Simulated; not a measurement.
## Geometry relaxation of Cd24BTe23 (part 1 of 3)

- system: Cd24BTe23 (defect cell, 48 atoms in the cell)
- method: DFT PBE, scalar-relativistic, plane waves, PAW, spin-polarised

The structure derives from a Materials Project entry.

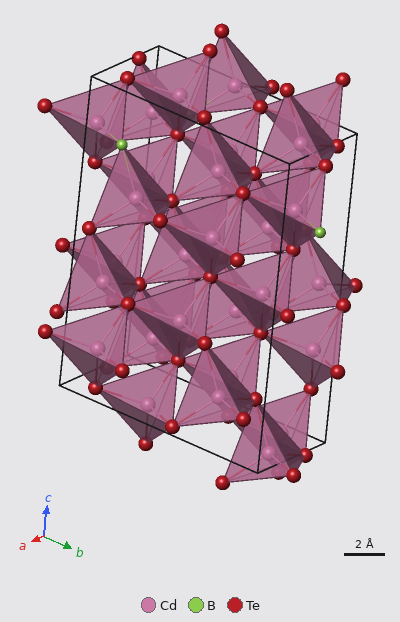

**Figure 1.** The input geometry (polyhedral view of the cell of the calculation, seen slightly off an axis; polyhedra are completed across the faces of the cell). An atom can appear more than once, as a periodic image.

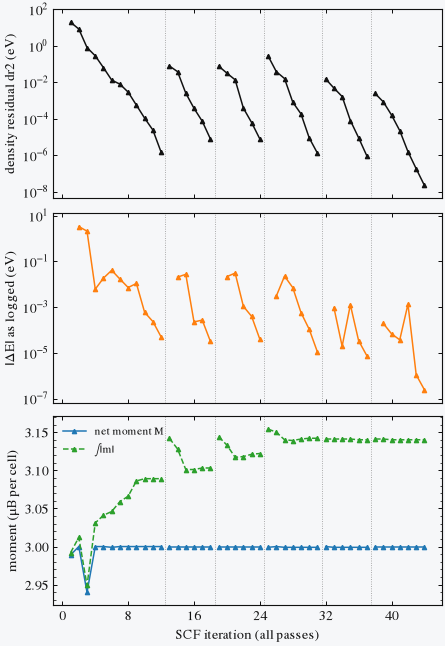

**Figure 2.** Convergence of the self-consistent field: density residual dr2, size of the energy change and magnetic moment against the SCF iteration. The dotted lines part the SCF passes of the relaxation: geometry steps, rejected trials and re-solves on a re-selected basis. The 6 passes take 6 to 12 iterations each, 44 in all. The net moment stays at 3.0 μB per cell.

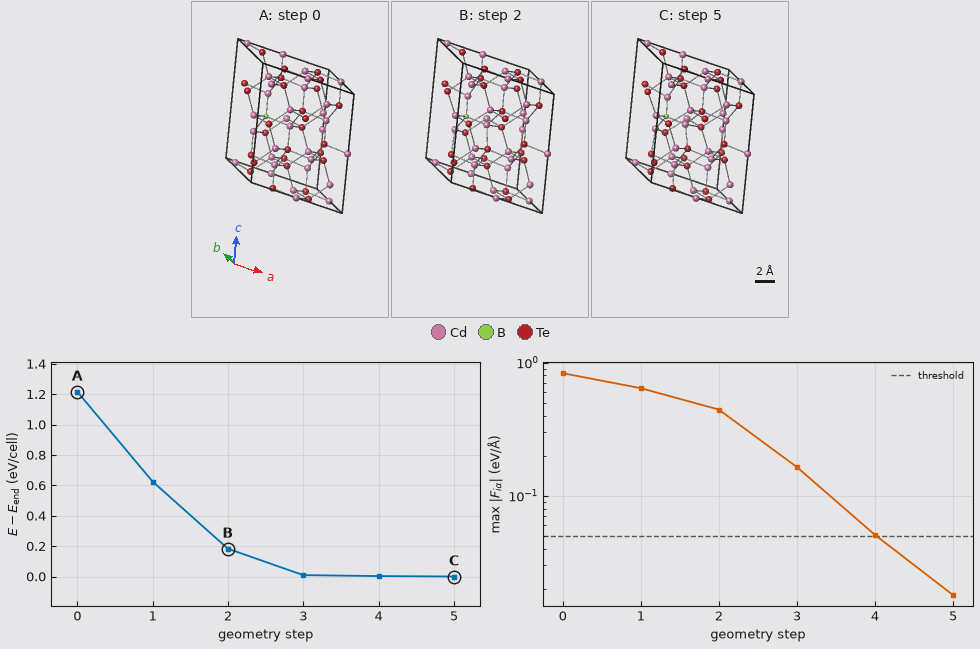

**Figure 3.** Frames of the relaxation (ball-and-stick view of the cell of the calculation (origin shifted), seen slightly off an axis) above the curves, on which the letters mark them (the first geometry is step 0 here and step 1 in the log).

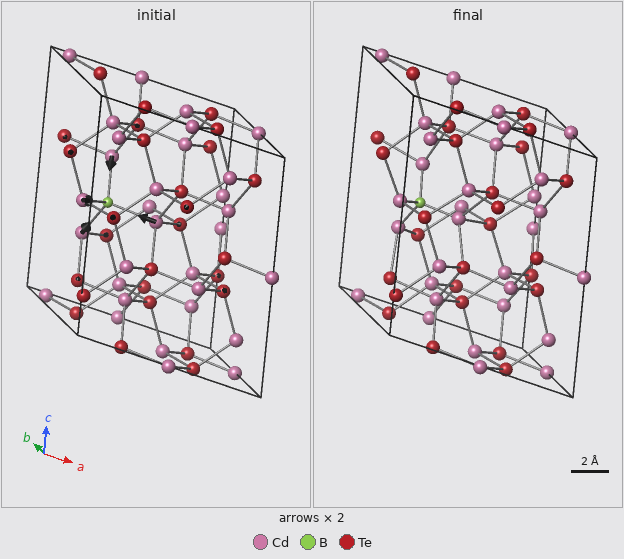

**Figure 4.** Before (left) and after (right) the relaxation, at one scale (ball-and-stick view of the cell of the calculation (origin shifted), seen slightly off an axis). The black arrows give the displacements, magnified 2 times. The largest moves, 0.55 Å, are those of Cd1 and Cd13. By element the largest moves are Cd 0.55 Å, Te 0.14 Å, B 0.03 Å. The cell doesn't change. Among the contacts that change: Cd13–B25 2.887 → 2.320 Å, Cd1–B25 2.848 → 2.326 Å, Cd15–B25 2.825 → 2.320 Å, Cd24–B25 2.777 → 2.320 Å. Among the angles that change: Te35–Cd13–Te37 111.0° → 99.5°, Cd1–Te38–Cd14 109.7° → 120.9°, Te40–Cd1–Te47 109.1° → 98.1°. After 5 geometry steps the energy has fallen by 1.217 eV per cell of the calculation. Largest force component: 0.83 eV/Å at the start, 0.018 eV/Å at the end. (Atoms are counted from 1 in the order of the input.)

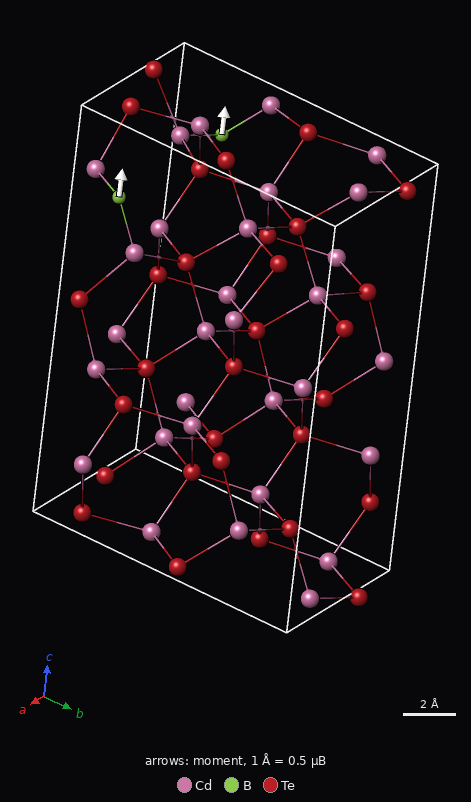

**Figure 5.** Magnetic moments of the sites as white arrows (ball-and-stick view of the cell of the calculation, seen slightly off an axis); small moments hardly show. The run is collinear, so the axis drawn is arbitrary. Site moments: B25 (0.59 μB); Te27, Te28, Te35, Te36, Te37, Te38 (0.06 μB); Te30, Te34, Te39, Te40, Te47, Te48 (0.05 μB). They are counted near the atoms and needn't add up to the moment of the cell. Atoms are counted from 1 in the order of the input.

The input and output of the run follow.

Input file:
```yaml
crystal:
  lattice:
    - [6.949901, -4.012527, 7.602432]
    - [-6.949901, 4.012527, 7.602432]
    - [-6.949901, -12.037581, -7.602431]
  atoms:
    - { symbol: Cd, position: [0.834020017, 0.0002990887, 0.833579825], spin: 0.5 }
    - { symbol: Cd, position: [0.333515, 0.500182, 0.833333] }
    - { symbol: Cd, position: [0.500183, 0.16685, 0.666667] }
    - { symbol: Cd, position: [0.000183, 0.66685, 0.666667] }
    - { symbol: Cd, position: [0.166849, 0.333516, 0.5] }
    - { symbol: Cd, position: [0.666849, 0.833516, 0.5] }
    - { symbol: Cd, position: [0.833515, 0.500182, 0.333333] }
    - { symbol: Cd, position: [0.333515, 0.000182, 0.333333] }
    - { symbol: Cd, position: [0.500183, 0.66685, 0.166667] }
    - { symbol: Cd, position: [0.000183, 0.16685, 0.166667] }
    - { symbol: Cd, position: [0.166849, 0.833516, 0.0] }
    - { symbol: Cd, position: [0.666849, 0.333516, 0.0] }
    - { symbol: Cd, position: [0.2547159572, 0.0842087255, 0.8344347684], spin: 0.5 }
    - { symbol: Cd, position: [0.750182, 0.583515, 0.833333] }
    - { symbol: Cd, position: [0.9198771824, 0.2527207587, 0.668709948], spin: 0.5 }
    - { symbol: Cd, position: [0.41685, 0.750183, 0.666667] }
    - { symbol: Cd, position: [0.583516, 0.416849, 0.5] }
    - { symbol: Cd, position: [0.083516, 0.916849, 0.5] }
    - { symbol: Cd, position: [0.250182, 0.583515, 0.333333] }
    - { symbol: Cd, position: [0.750182, 0.083515, 0.333333] }
    - { symbol: Cd, position: [0.91685, 0.750183, 0.166667] }
    - { symbol: Cd, position: [0.41685, 0.250183, 0.166667] }
    - { symbol: Cd, position: [0.583516, 0.916849, 0.0] }
    - { symbol: Cd, position: [0.0846104592, 0.4139621951, -0.0037371372], spin: 0.5 }
    - { symbol: B, position: [0.0207291705, 0.18848197, 0.8338532338], spin: 0.5 }
    - { symbol: Te, position: [0.52065, 0.687317, 0.833333] }
    - { symbol: Te, position: [0.687318, 0.353985, 0.666667] }
    - { symbol: Te, position: [0.187318, 0.853985, 0.666667] }
    - { symbol: Te, position: [0.353984, 0.520651, 0.5] }
    - { symbol: Te, position: [0.853984, 0.020651, 0.5] }
    - { symbol: Te, position: [0.02065, 0.687317, 0.333333] }
    - { symbol: Te, position: [0.52065, 0.187317, 0.333333] }
    - { symbol: Te, position: [0.687318, 0.853985, 0.166667] }
    - { symbol: Te, position: [0.187318, 0.353985, 0.166667] }
    - { symbol: Te, position: [0.353984, 0.020651, 0.0] }
    - { symbol: Te, position: [0.853984, 0.520651, 0.0] }
    - { symbol: Te, position: [0.437317, 0.27065, 0.833333] }
    - { symbol: Te, position: [0.937317, 0.77065, 0.833333] }
    - { symbol: Te, position: [0.103985, 0.437318, 0.666667] }
    - { symbol: Te, position: [0.603985, 0.937318, 0.666667] }
    - { symbol: Te, position: [0.770651, 0.603984, 0.5] }
    - { symbol: Te, position: [0.270651, 0.103984, 0.5] }
    - { symbol: Te, position: [0.437317, 0.77065, 0.333333] }
    - { symbol: Te, position: [0.937317, 0.27065, 0.333333] }
    - { symbol: Te, position: [0.103985, 0.937318, 0.166667] }
    - { symbol: Te, position: [0.603985, 0.437318, 0.166667] }
    - { symbol: Te, position: [0.770651, 0.103984, 0.0] }
    - { symbol: Te, position: [0.270651, 0.603984, 0.0] }
magnetization:
  spin_polarized: true
basis:
  ecutwfc: 420
  fft_grid_basis: typed
kpoints:
  mp_grid: { grid: [1, 1, 1] }
hamiltonian:
  xc: pbe
  pseudopotentials: { kind: paw }
scf:
  occupations: { method: gaussian, width: 0.05 }
output:
  forces: true
  stress: false
  eigenvalues: false
  bader: false
  write_density: false
  volumetric_format: npy
  populations: true
relax:
  adjacent_minimum: "off"
  max_steps: 30
  f_tol: 0.05
```

Launched with:
```bash
dft run input.yaml --threads 8 --pin off --max-ram 16384MiB --backend cpu --events-out ev --progress --plain --runs-dir out
```

Log:
```
settings of this run that can trade accuracy for cost: output.eigenvalues: false. Do not mix this run's numbers with those of runs without the same settings; the input reference describes each key
Engine: dft, aarch64-unknown-linux-gnu
Pseudopotentials: kind: paw
Pseudopotential: Cd, paw, valence charge 20, recommended cutoff 420 eV (normal), Cd.paw
Pseudopotential: B, paw, valence charge 3, recommended cutoff 420 eV (normal), B.paw
Pseudopotential: Te, paw, valence charge 16, recommended cutoff 420 eV (normal), Te.paw
Functional definition: PBE
  parameter kappa = 0.804
  parameter beta = 0.06672455060314922
  exchange = pbe_x(kappa = kappa, mu = beta*pi^2/3)
  correlation = pbe_c(beta = beta)
Crystal: 48 atoms, lattice volume = 1696.052 Å³
Basis set: ecut = 420 eV, 33185 PW (Γ), exchange–correlation on 150×150×216 points (8 copies of the dense FFT grid, shifted against one another)
Bands: 513, of which v1, the nominal top of the filled ones, is band 426 counted from 1 (425 counted from 0)
Symmetry: 1 space group operations
Space group: P1 (ITA 1), of the structure as read, at distance tolerance 1.2e-4 Å
Magnetic group: BNS 1.1 (UNI 1), of the structure as read, at distance tolerance 1.2e-4 Å
k-points: 1
Non-local potential: Cd, projectors of the file, l = 0: 3, l = 1: 2, l = 2: 2, l = 3: 1
Non-local potential: B, projectors of the file, l = 0: 2, l = 1: 2, l = 2: 1
Non-local potential: Te, projectors of the file, l = 0: 2, l = 1: 2, l = 2: 2, l = 3: 2
PAW form: soft (Blöchl's): semilocal exchange-correlation on the pseudo side does not see the compensation charge
PAW one-centre angular grid: Cd, 590 points (default); XC on 64 Gauss nodes
PAW one-centre angular grid: B, 110 points (default); XC on 64 Gauss nodes
PAW one-centre angular grid: Te, 590 points (default); XC on 64 Gauss nodes
Initial density: superposition of atomic densities (chi_scale 0.1, normalization cell)
Starting moments: Σ|m| = 2.5 μB on 5 of 48 sites
Initial wavefunctions: pseudopotential atomic-orbital guess
Functional: x = pbe(κ = 0.804, μ = 0.2195149727645171), c = pbe(β = 0.06672455060314922)
iter 1 solved again at ethr=2.32e-3 eV; its pass at ethr=3.10e-3 eV (dr2=1.98e1 eV) is discarded
SCF iter   1: F=—  HF=-358822.349898 eV  |F-HF|=—  |Δ(HF+E_count)|=         —  Δρ=1.62e-2 (↑1.62e-2 ↓1.20e-2)  dr2=2.00e1  dr2_m=9.77e-1  M=2.989 μB ∫|m|=2.992 μB  β_m=0.30  ethr=2.32e-3  ⟨swp⟩=3.0  Hψ=4886  notcnv=0
preconditioner: auto → Resta (q_TF=auto, 2.432 Å⁻¹)  ε∞=4.2  [insulator: Δε(μ)=0.179 eV  Ē_g=10.483 eV  σ=0.050 eV  W_gap=0.99  n_scr=420 (ndim 8)  ℏωp=18.7 eV  f_vac=0.170  D(μ)=0.93/eV (n_scr^D=0)  ε∞_Penn≈4.2]
spin=Collinear: Resta preconditioning applied to the charge; magnetization (m = ρ↑ − ρ↓) channel mixes plain (no charge-response kernel on spin).
SCF iter   2: F=—  HF=-358818.992116 eV  |F-HF|=—  |Δ(HF+E_count)|=    3.36e0  Δρ=1.07e-2 (↑1.07e-2 ↓8.86e-3)  dr2=8.46e0  dr2_m=4.94e-1  M=3.000 μB ∫|m|=3.012 μB  β_m=0.30  ethr=2.32e-3  ⟨swp⟩=2.0  Hψ=1202  notcnv=0
SCF iter   3: F=—  HF=-358816.885324 eV  |F-HF|=—  |Δ(HF+E_count)|=    2.11e0  Δρ=6.04e-3 (↑4.77e-3 ↓6.04e-3)  dr2=8.16e-1  dr2_m=2.28e-1  M=2.940 μB ∫|m|=2.949 μB  β_m=0.30  ethr=9.94e-4  ⟨swp⟩=3.0  Hψ=1560  notcnv=0  defer=156
SCF iter   4: F=—  HF=-358816.891466 eV  |F-HF|=—  |Δ(HF+E_count)|=   6.14e-3  Δρ=3.59e-3 (↑3.59e-3 ↓2.91e-3)  dr2=2.87e-1  dr2_m=1.39e-1  M=3.000 μB ∫|m|=3.031 μB  β_m=0.30  ethr=9.59e-5  ⟨swp⟩=2.0  Hψ=1578  notcnv=0  defer=160
SCF iter   5: F=—  HF=-358816.910122 eV  |F-HF|=—  |Δ(HF+E_count)|=   1.87e-2  Δρ=2.35e-3 (↑2.25e-3 ↓2.35e-3)  dr2=6.42e-2  dr2_m=6.99e-2  M=3.000 μB ∫|m|=3.041 μB  β_m=0.30  ethr=3.38e-5  ⟨swp⟩=2.0  Hψ=1046  notcnv=0  defer=160
SCF iter   6: F=—  HF=-358816.951197 eV  |F-HF|=—  |Δ(HF+E_count)|=   4.11e-2  Δρ=1.57e-3 (↑1.52e-3 ↓1.57e-3)  dr2=1.34e-2  dr2_m=3.53e-2  M=2.999 μB ∫|m|=3.046 μB  β_m=0.30  ethr=7.55e-6  ⟨swp⟩=2.0  Hψ=1353  notcnv=0  defer=160
SCF iter   7: F=—  HF=-358816.968084 eV  |F-HF|=—  |Δ(HF+E_count)|=   1.69e-2  Δρ=1.28e-3 (↑1.28e-3 ↓1.07e-3)  dr2=8.03e-3  dr2_m=2.05e-2  M=3.000 μB ∫|m|=3.059 μB  β_m=0.30  ethr=1.58e-6  ⟨swp⟩=2.5  Hψ=1128  notcnv=0  defer=160
Mixer restart at iter 7: flushing history
spin-set hold released at iteration 7 (site moments contracting): the magnetisation degrees of freedom join the quasi-Newton model from the next iteration; the mixer history was flushed
SCF iter   8: F=—  HF=-358816.975324 eV  |F-HF|=—  |Δ(HF+E_count)|=   7.24e-3  Δρ=8.92e-4 (↑8.92e-4 ↓7.99e-4)  dr2=2.93e-3  dr2_m=1.07e-2  M=3.000 μB ∫|m|=3.066 μB  β_m=0.65  ethr=9.43e-7  ⟨swp⟩=2.0  Hψ=1041  notcnv=0  defer=160
SCF iter   9: F=—  HF=-358816.986231 eV  |F-HF|=—  |Δ(HF+E_count)|=   1.09e-2  Δρ=1.32e-4 (↑1.32e-4 ↓8.98e-5)  dr2=5.68e-4  dr2_m=1.49e-4  M=3.000 μB ∫|m|=3.086 μB  β_m=0.69  ethr=3.44e-7  ⟨swp⟩=2.0  Hψ=1427  notcnv=0  defer=160
SCF iter  10: F=—  HF=-358816.986827 eV  |F-HF|=—  |Δ(HF+E_count)|=   5.96e-4  Δρ=3.01e-5 (↑2.82e-5 ↓3.01e-5)  dr2=1.10e-4  dr2_m=2.71e-6  M=3.000 μB ∫|m|=3.089 μB  β_m=0.84  ethr=6.68e-8  ⟨swp⟩=2.0  Hψ=1456  notcnv=0  defer=160
SCF iter  11: F=—  HF=-358816.987064 eV  |F-HF|=—  |Δ(HF+E_count)|=   2.36e-4  Δρ=1.54e-5 (↑1.54e-5 ↓1.45e-5)  dr2=2.47e-5  dr2_m=1.48e-7  M=3.000 μB ∫|m|=3.089 μB  β_m=0.87  ethr=1.29e-8  ⟨swp⟩=2.0  Hψ=1296  notcnv=0  defer=160
SCF iter  12: F=-358816.987117 eV  HF=-358816.987114 eV  |F-HF|=2.53e-6  |Δ(HF+E_count)|=   5.05e-5  Δρ=5.02e-6 (↑5.02e-6 ↓4.59e-6)  dr2=1.52e-6  dr2_m=6.97e-8  M=3.000 μB ∫|m|=3.089 μB  ethr=2.91e-9  ⟨swp⟩=3.0  Hψ=2265  notcnv=0
SCF 1 converged in 12 iterations: F = -358816.987117 eV  dr2 = 1.52e-6
  greatest PAW one-centre occupation: 1.000 electrons in one spin orbital (limit 2), on the Cd atom at site 15 (counted from 0), in its partial waves of l = 0
relax step   1: F+E_penalty+E_count = -358816.98711653 eV  Δ(F+E_penalty+E_count) = +0.000e0 eV  max|allowed force component| = 8.316e-1 eV/Å  Δτ_max = 0.0000 Å  (12 SCF iters, dr2 threshold 6.25e-5 eV, accepted)
Initial density: handed on by an earlier stage of this run
Starting moments: Σ|m| = 2.5 μB on 5 of 48 sites; this step starts from the density that it was given
Initial wavefunctions: those handed on with the density
iter 1 solved again at ethr=9.61e-6 eV; its pass at ethr=3.10e-3 eV (dr2=8.18e-2 eV) is discarded
SCF iter   1: F=—  HF=-358817.530078 eV  |F-HF|=—  |Δ(HF+E_count)|=         —  Δρ=2.86e-3 (↑2.74e-3 ↓2.86e-3)  dr2=8.03e-2  dr2_m=1.08e-1  M=3.000 μB ∫|m|=3.142 μB  β_m=0.30  ethr=9.61e-6  ⟨swp⟩=2.0  Hψ=3676  notcnv=0  defer=157
preconditioner: auto → Resta (q_TF=auto, 2.432 Å⁻¹)  ε∞=3.9  [insulator: Δε(μ)=0.479 eV  Ē_g=10.948 eV  σ=0.050 eV  W_gap=1.00  n_scr=420 (ndim 8)  ℏωp=18.7 eV  f_vac=0.195  D(μ)=0.00/eV (n_scr^D=0)  ε∞_Penn≈3.9]
spin=Collinear: Resta preconditioning applied to the charge; magnetization (m = ρ↑ − ρ↓) channel mixes plain (no charge-response kernel on spin).
SCF iter   2: F=—  HF=-358817.550666 eV  |F-HF|=—  |Δ(HF+E_count)|=   2.06e-2  Δρ=2.08e-3 (↑1.96e-3 ↓2.08e-3)  dr2=3.90e-2  dr2_m=5.57e-2  M=3.000 μB ∫|m|=3.128 μB  β_m=0.65  ethr=9.43e-6  ⟨swp⟩=2.0  Hψ=976  notcnv=0  defer=157
SCF iter   3: F=—  HF=-358817.578085 eV  |F-HF|=—  |Δ(HF+E_count)|=   2.74e-2  Δρ=1.66e-4 (↑1.66e-4 ↓1.54e-4)  dr2=2.58e-3  dr2_m=1.81e-4  M=3.000 μB ∫|m|=3.101 μB  β_m=0.64  ethr=4.58e-6  ⟨swp⟩=2.0  Hψ=1680  notcnv=0  defer=157
SCF iter   4: F=—  HF=-358817.578311 eV  |F-HF|=—  |Δ(HF+E_count)|=   2.26e-4  Δρ=7.24e-5 (↑6.59e-5 ↓7.24e-5)  dr2=3.81e-4  dr2_m=2.79e-5  M=3.000 μB ∫|m|=3.101 μB  β_m=0.82  ethr=3.03e-7  ⟨swp⟩=2.0  Hψ=1122  notcnv=0  defer=159
SCF iter   5: F=—  HF=-358817.578584 eV  |F-HF|=—  |Δ(HF+E_count)|=   2.73e-4  Δρ=2.17e-5 (↑2.02e-5 ↓2.17e-5)  dr2=7.46e-5  dr2_m=6.17e-7  M=3.000 μB ∫|m|=3.103 μB  β_m=0.84  ethr=4.47e-8  ⟨swp⟩=2.0  Hψ=1290  notcnv=0  defer=159
SCF iter   6: F=-358817.578623 eV  HF=-358817.578615 eV  |F-HF|=7.55e-6  |Δ(HF+E_count)|=   3.16e-5  Δρ=8.26e-6 (↑7.84e-6 ↓8.26e-6)  dr2=7.88e-6  dr2_m=1.40e-7  M=3.000 μB ∫|m|=3.103 μB  ethr=5.08e-9  ⟨swp⟩=4.0  Hψ=2801  notcnv=0
SCF 2 converged in 6 iterations: F = -358817.578623 eV  dr2 = 7.88e-6
  greatest PAW one-centre occupation: 1.000 electrons in one spin orbital (limit 2), on the Cd atom at site 1 (counted from 0), in its partial waves of l = 0
relax step   2: F+E_penalty+E_count = -358817.57862280 eV  Δ(F+E_penalty+E_count) = -5.915e-1 eV  max|allowed force component| = 6.418e-1 eV/Å  Δτ_max = 0.1949 Å  (6 SCF iters, dr2 threshold 4.32e-5 eV, accepted)
```

The run behind this (48 atoms in its input) took 2.3 min on 8 threads of Arm Neoverse V1, with a peak memory of 4.2 GiB. The host was shared, so the time is rough. The program was a development build.
